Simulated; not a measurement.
# CrCuO2 (R-3m): notebook

The runs below take CrCuO2 through elastic constants, band structure, with LDA, r2SCAN.

All numbers are computed with an electronic-structure code; they aren't measurements. Logs are shortened: lines on timing, memory, paths and dates and some standing lists are left out, and cuts for length are marked.

### Step 1. The crystal as given

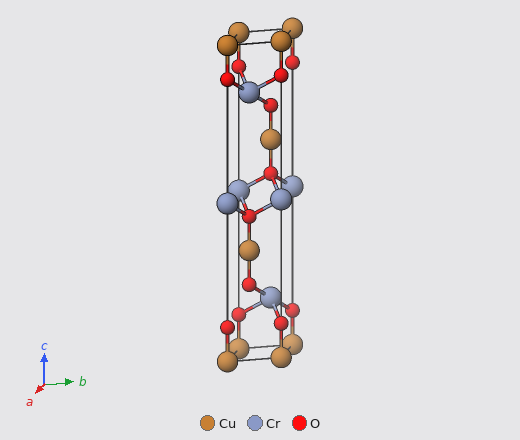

The structure, seen slightly off an axis (copper orange, chromium light blue, oxygen red).

### Step 2. Elastic constants, LDA, collinear spin, ferromagnetic start

input.yaml

```yaml
crystal:
  lattice:
    - [1.4867, 0.8583466452, 5.7]
    - [-1.4867, 0.8583466452, 5.7]
    - [0.0, -1.7166932904, 5.7]
  atoms:
    - { symbol: Cu, position: [0.0, 0.0, 0.0], spin: 0.6 }
    - { symbol: Cr, position: [0.5, 0.5, 0.5], spin: 3.0 }
    - { symbol: O, position: [0.89208, 0.89208, 0.89208] }
    - { symbol: O, position: [0.10792, 0.10792, 0.10792] }
hamiltonian:
  xc: lda
  pseudopotentials: { kind: paw }
magnetization:
  spin_polarized: true
kpoints:
  mp_grid: { grid: [7, 7, 7] }
scf:
  occupations: { method: gaussian, width: 0.01 }
output:
  forces: true
  stress: true
elastic:
  mode: relaxed_ion
  stencil: two_point
```

Potentials or basis: built-in PAW.

Started as:

```bash
> dft run input.yaml --threads 2 --pin off --max-ram 5632MiB --backend cpu --events-out ev --progress --plain --runs-dir out
```

The program printed:

```text
Warning: RAYON_NUM_THREADS=2 ignored (pool sized by the plan → 2); use --threads N
Engine: dft, x86_64-unknown-linux-gnu
Pseudopotentials: kind: paw
Pseudopotential: Cu, paw, valence charge 19, recommended cutoff 420 eV (normal), Cu.paw
Pseudopotential: Cr, paw, valence charge 14, recommended cutoff 420 eV (normal), Cr.paw
Pseudopotential: O, paw, valence charge 6, recommended cutoff 420 eV (normal), O.paw
Functional definition: SPW92
  exchange = slater_x
  correlation = pw_c
Crystal: 4 atoms, lattice volume = 43.643 Å³
Basis set: ecut = 420 eV, 817 PW (Γ)
Bands: 30, of which v1, the nominal top of the filled ones, is band 23 counted from 1 (22 counted from 0)
Symmetry: 12 space group operations
Space group: R-3m (ITA 166), of the structure as read, at distance tolerance 3.5e-5 Å
Magnetic group: BNS 166.97 (UNI 1327), of the structure as read, at distance tolerance 3.5e-5 Å
k-points: 44 of 343
Non-local potential: Cu, projectors of the file, l = 0: 3, l = 1: 2, l = 2: 3, l = 3: 1
Non-local potential: Cr, projectors of the file, l = 0: 3, l = 1: 2, l = 2: 3, l = 3: 1
Non-local potential: O, projectors of the file, l = 0: 2, l = 1: 2, l = 2: 1
PAW form: soft (Blöchl's): semilocal exchange-correlation on the pseudo side does not see the compensation charge
PAW frozen core: Cu, regenerated for the run's functional, and the local potential with it (the file was generated under x = pbe(κ = 0.804, μ = 0.2195149727645171), c = pbe(β = 0.06672455060314922))
PAW frozen core: Cr, regenerated for the run's functional, and the local potential with it (the file was generated under x = pbe(κ = 0.804, μ = 0.2195149727645171), c = pbe(β = 0.06672455060314922))
PAW frozen core: O, regenerated for the run's functional, and the local potential with it (the file was generated under x = pbe(κ = 0.804, μ = 0.2195149727645171), c = pbe(β = 0.06672455060314922))
PAW one-centre angular grid: Cu, 590 points (default); XC on 64 Gauss nodes
PAW one-centre angular grid: Cr, 590 points (default); XC on 64 Gauss nodes
PAW one-centre angular grid: O, 110 points (default); XC on 64 Gauss nodes
Initial density: superposition of atomic densities (chi_scale 0.1, normalization cell, long waves kept (reshape's long-wave potential 0.32 eV rms))
Starting moments: Σ|m| = 3.6 μB on 2 of 4 sites
Initial wavefunctions: pseudopotential atomic-orbital guess
Functional: x = slater, c = lda
SCF 1 converged in 11 iterations: F = -10989.669649 eV  dr2 = 6.32e-9
a single point of the input's cell can leave the moments in the input for a lower state (scf.lower_state_search): this run first made a single point of its cell. This run's own SCFs start from the density of the state that the single point found, with the moments in the input. The single point stayed on the moments in the input.
Initial density: read from a saved state, or passed on in memory by an earlier SCF of this step, an earlier step, the calling program or the single point that the run made first
Stability of the state it starts from, as read at its close in the collinear treatment: not read negative (Ritz values of 1 − χ₀K, real part plus size of imaginary part, from 0.72 to 0.78, by its mixing steps under the symmetry group of the SCF that read it); its run was given moments
Starting moments: Σ|m| = 3.6 μB on 2 of 4 sites; this step starts from the density that it was given
iter 1 solved again at ethr=4.83e-8 eV; its pass at ethr=3.10e-3 eV (dr2=2.17e-5 eV) is discarded
SCF iter   1: F=—  HF=-10989.669647 eV  |F-HF|=—  |Δ(HF+E_count)|=         —  Δρ=3.00e-6 (↑3.00e-6 ↓1.91e-6)  dr2=5.53e-9  dr2_m=7.61e-10  M=3.000 μB ∫|m|=3.048 μB  β_m=0.65  ethr=4.83e-8  ⟨swp⟩=3.0  Hψ=16713  notcnv=0
preconditioner: auto → none  [insulator: Δε(μ)=0.836 eV  Ē_g=10.986 eV  σ=0.010 eV  W_gap=1.00  n_scr=16 (ndim 8)  ℏωp=30.3 eV  f_vac=0.011  D(μ)=0.00/eV (n_scr^D=0)  ε∞_Penn≈8.6]
SCF iter   2: F=—  HF=-10989.669649 eV  |F-HF|=—  |Δ(HF+E_count)|=   1.56e-6  Δρ=3.69e-6 (↑3.25e-6 ↓3.69e-6)  dr2=1.23e-8  dr2_m=3.30e-11  M=3.000 μB ∫|m|=3.048 μB  β_m=0.30  ethr=1.23e-11  ⟨swp⟩=2.1  Hψ=4633  notcnv=0
SCF iter   3: F=—  HF=-10989.669649 eV  |F-HF|=—  |Δ(HF+E_count)|=   2.82e-9  Δρ=1.18e-6 (↑1.18e-6 ↓8.92e-7)  dr2=8.59e-10  dr2_m=1.29e-10  M=3.000 μB ∫|m|=3.048 μB  β_m=0.29  ethr=1.23e-11  ⟨swp⟩=2.0  Hψ=4553  notcnv=0
SCF iter   4: F=—  HF=-10989.669649 eV  |F-HF|=—  |Δ(HF+E_count)|=  7.82e-11  Δρ=4.61e-7 (↑4.30e-7 ↓4.61e-7)  dr2=4.52e-11  dr2_m=6.63e-11  M=3.000 μB ∫|m|=3.048 μB  β_m=0.43  ethr=1.91e-12  ⟨swp⟩=2.0  Hψ=3018  notcnv=0
SCF iter   5: F=—  HF=-10989.669649 eV  |F-HF|=—  |Δ(HF+E_count)|=  2.86e-10  Δρ=1.67e-7 (↑1.67e-7 ↓1.63e-7)  dr2=8.03e-12  dr2_m=9.25e-12  M=3.000 μB ∫|m|=3.048 μB  β_m=0.49  ethr=1.00e-13 (applied; sched 1.00e-12)  ⟨swp⟩=2.1  Hψ=4335  notcnv=0
SCF iter   6: F=—  HF=-10989.669649 eV  |F-HF|=—  |Δ(HF+E_count)|=  5.64e-11  Δρ=7.78e-8 (↑3.73e-8 ↓7.78e-8)  dr2=4.99e-12  dr2_m=3.42e-13  M=3.000 μB ∫|m|=3.048 μB  β_m=0.49  ethr=1.78e-14 (applied; sched 1.00e-12)  ⟨swp⟩=2.0  Hψ=3808  notcnv=0
SCF iter   7: F=—  HF=-10989.669649 eV  |F-HF|=—  |Δ(HF+E_count)|=  1.09e-11  Δρ=2.21e-8 (↑2.21e-8 ↓2.18e-8)  dr2=3.44e-13  dr2_m=6.61e-14  M=3.000 μB ∫|m|=3.048 μB  β_m=0.65  ethr=1.11e-14 (applied; sched 1.00e-12)  ⟨swp⟩=2.0  Hψ=3994  notcnv=0
SCF iter   8: F=—  HF=-10989.669649 eV  |F-HF|=—  |Δ(HF+E_count)|=  3.64e-12  Δρ=1.07e-8 (↑7.31e-9 ↓1.07e-8)  dr2=1.30e-13  dr2_m=4.90e-15  M=3.000 μB ∫|m|=3.048 μB  β_m=0.67  ethr=7.63e-16 (applied; sched 1.00e-12)  ⟨swp⟩=2.0  Hψ=3989  notcnv=0
[... 357 lines left out ...]
  E_kinetic    = 987.633114
  E_local      = -6904.723838  (includes V_loc(G=0)·N_el)
  E_nonlocal   = 583.558540
  E_hartree    = 2949.241550
  E_xc         = -369.159745
  E_vxc        = -475.224377  (∫ρ·V_xc dr)
  E_paw        = -3031.777478  (= ΣΔE_a)
  E_vpaw       = -769.969313  (= ΣTr[D̂ρ^β])
  E_aug_tail   = 0.005540  (compensation charges beyond the density's cutoff)
  E_ewald      = -5205.456197
  E_core_change = 1.008628  (= ΣΔE_core)
  E_smearing   = -0.000000  (= −TS)
  E_closure    = 0.000000  (closes the sum)
  Σ components = -10989.669886   (vs F -10989.669886, Δ=0.00e0)
--- Forces (eV/Å), atoms counted from 1 ---
  atom   1  Cu    -0.00000000     0.00000000     0.00000000
  atom   2  Cr    -0.00000000     0.00000000     0.00000000
  atom   3  O     -0.00000000     0.00000000    -0.00000017
  atom   4  O      0.00000000    -0.00000000     0.00000017
  max |Σ_I F_I| component: 2.65e-23 eV/Å
--- Stress (GPa, compression-positive) ---
       -8.132225       0.000000       0.000000
        0.000000      -8.132225      -0.000000
        0.000000      -0.000000     -13.996981
  P = ⅓ Tr σ = -10.0871 GPa (-100.871 kbar)
--- Band table (eV; the first three rows and the last of 88) ---
  k-point 0 ↑: bands = ["-99.8010", "-60.7605", "-57.8108", "-57.5363", "-57.5363", "-32.4373", "-32.3808", "-32.3808", "-8.6347", "-7.0565", "3.0775", "5.5203", "5.5203", "7.3166", "7.3949", "8.5674", "8.5674", "9.2423", "9.2423", "9.5127", "9.5127", "10.4819", "10.4819", "10.8484", "13.5635", "14.2973", "14.2973", "17.8976", "19.8902", "23.7654"]
  k-point 1 ↑: bands = ["-99.8009", "-60.7564", "-57.8106", "-57.5387", "-57.5370", "-32.4306", "-32.4179", "-32.3889", "-8.4287", "-7.0818", "3.3644", "5.0942", "5.6569", "7.0526", "7.6931", "8.0860", "8.1991", "9.2061", "9.3665", "9.4859", "9.5472", "10.6687", "10.8783", "10.9431", "13.6869", "13.9513", "14.1743", "18.7177", "20.3524", "24.2242"]
  k-point 2 ↑: bands = ["-99.8005", "-60.7472", "-57.8101", "-57.5440", "-57.5384", "-32.5012", "-32.4151", "-32.4072", "-7.9317", "-7.1481", "4.0366", "4.6283", "5.8104", "5.9543", "7.4084", "7.5150", "8.5017", "9.3304", "9.6044", "9.6181", "9.6803", "10.7423", "11.2338", "11.2738", "13.3925", "14.0098", "14.1300", "20.0640", "20.2654", "22.2415"]
  k-point 43 ↓: bands = ["-99.7901", "-57.9060", "-57.7937", "-57.5296", "-57.5279", "-29.6702", "-29.6354", "-29.6250", "-8.1510", "-7.1943", "4.8273", "4.9880", "6.3318", "6.8444", "7.2841", "7.7690", "7.8962", "9.2169", "9.3838", "10.0641", "10.1870", "12.9801", "13.3845", "13.8939", "14.1981", "15.5082", "15.7518", "17.8277", "21.4006", "24.8542"]
--- Elastic constants: 3 strain directions × 2 members + reference (group order 12) ---
  dense FFT box of the reference and of every strained cell: 40×40×40
  strains applied: 11, 33, 23; error gains: componentwise 1.00 (the most a stress slope's error grows in a printed constant), spectral 1.41 (1 for all six strains in a standard setting)
  reference relaxed by the batch: 4 steps; max|allowed force component| 7.58e-2 eV/Å at the deck's positions, 8.59e-8 at the last accepted step, 1.71e-7 by the solve of record
  largest displacement 3.1e-3 Å; the constants are those of the deck's cell at these positions:
  atoms:
    - { symbol: Cu, position: [1.2383522620675259e-23, 1.2383522620683949e-23, 1.2383522620655173e-23] }
    - { symbol: Cr, position: [0.5, 0.5, 0.5] }
    - { symbol: O, position: [0.8918966233867176, 0.8918966233867176, 0.8918966233867177] }
    - { symbol: O, position: [0.10810337661328245, 0.10810337661328245, 0.10810337661328248] }
  C = ∂σ_k/∂η_j (tension-positive GPa; Voigt order 11 22 33 23 13 12):
       229.270     67.833    114.189     -4.631      0.000     -0.000
        67.833    229.270    114.189      4.631      0.000      0.000
       108.305    108.305    424.783     -0.000      0.000      0.000
        -4.713      4.713      0.000     41.783     -0.000      0.000
        -0.000      0.000      0.000     -0.000     41.783     -4.713
        -0.000      0.000     -0.000      0.000     -4.631     80.718
  reference stress σ⁰ (GPa):      8.132      8.132     13.997      0.000     -0.000     -0.000
  C* (energy form; C + prestress term) asymmetry max|C*_kj − C*_jk| = 8.235e-2 GPa — a small one proves nothing (zero by symmetry where the batch's group is 432, −43m or m−3m); a large one is finite-difference/SCF noise where every solve meets its electron count
  moduli (Voigt/Reuss/Hill, GPa): K = 162.66/144.58/153.62   G = 72.39/60.43/66.41   E = 174.14   ν = 0.311
  mechanically stable: yes (min eigenvalue of sym C = 41.23 GPa)
  strain η (Voigt 11):  stress-route row diagonal C_11 = 229.27 GPa, energy-path curvature d²(F+E_count+ΔE)/dδ²/Ω₀ = 229.94 GPa
         δ    σ_11 (GPa)             F (eV)   n_scf  n_hpsi   n_pw
    -2.000e-3       7.6711      -10989.6741914       2   44929    870   relax 4 steps, max|allowed force component| 1.64e-6 eV/Å
     2.000e-3       8.5882      -10989.6653825       2   44912    871   relax 3 steps, max|allowed force component| 1.69e-7 eV/Å
  strain η (Voigt 33):  stress-route row diagonal C_33 = 424.78 GPa, energy-path curvature d²(F+E_count+ΔE)/dδ²/Ω₀ = 424.15 GPa
         δ    σ_33 (GPa)             F (eV)   n_scf  n_hpsi   n_pw
    -2.000e-3      13.1403      -10989.6772469       2   19765    870   relax 3 steps, max|allowed force component| 1.14e-8 eV/Å
     2.000e-3      14.8394      -10989.6620678       2   19795    871   relax 3 steps, max|allowed force component| 2.73e-7 eV/Å
  strain η (Voigt 23):  stress-route row diagonal C_44 = 41.78 GPa, energy-path curvature d²(F+E_count+ΔE)/dδ²/Ω₀ = 36.58 GPa
         δ    σ_23 (GPa)             F (eV)   n_scf  n_hpsi   n_pw
    -2.000e-3      -0.0836      -10989.6698528       2   44882    871   relax 3 steps, max|allowed force component| 2.75e-5 eV/Å
     2.000e-3       0.0835      -10989.6698576       2   44885    871   relax 3 steps, max|allowed force component| 4.54e-7 eV/Å
```

Run time: 6.7 min. Hardware: 2 threads of AMD EPYC (Zen 3), shared host; peak memory 0.59 GiB.

Results:

- Free energy: -10989.6699 eV
- Pressure: -10.1 GPa
- Band gap on the k mesh: 0.84 eV, indirect (least direct gap 0.96 eV)
- Net moment: 3.00 μB per cell
- Absolute moment: 3.05 μB per cell
- Site moments: Cu +0.01; Cr +2.38; O +0.01 μB
- Voigt bulk modulus: 163 GPa

Stress tensor (GPa, compression positive):
```
 -8.13   0.00   0.00
  0.00  -8.13   0.00
  0.00   0.00 -14.00
```

Elastic tensor in Voigt notation (GPa, in the Cartesian axes of the cell as first typed):
```
229  68 114  -5   0   0
 68 229 114   5   0   0
108 108 425   0   0   0
 -5   5   0  42   0   0
  0   0   0   0  42  -5
  0   0   0   0  -5  81
```

Caveat: the cell is more than 3 GPa from zero pressure, which shifts response properties; odd divisions of the mesh miss points on the zone boundary, where band edges often lie, so the gap on the mesh can be too wide; the pressure holds a Pulay correction of +0.9 GPa for the finite cutoff; only a ferromagnetic start was run, and an antiferromagnetic order may lie lower in energy. A k mesh can miss the band edges.

(Continued in part 2 of 2.)
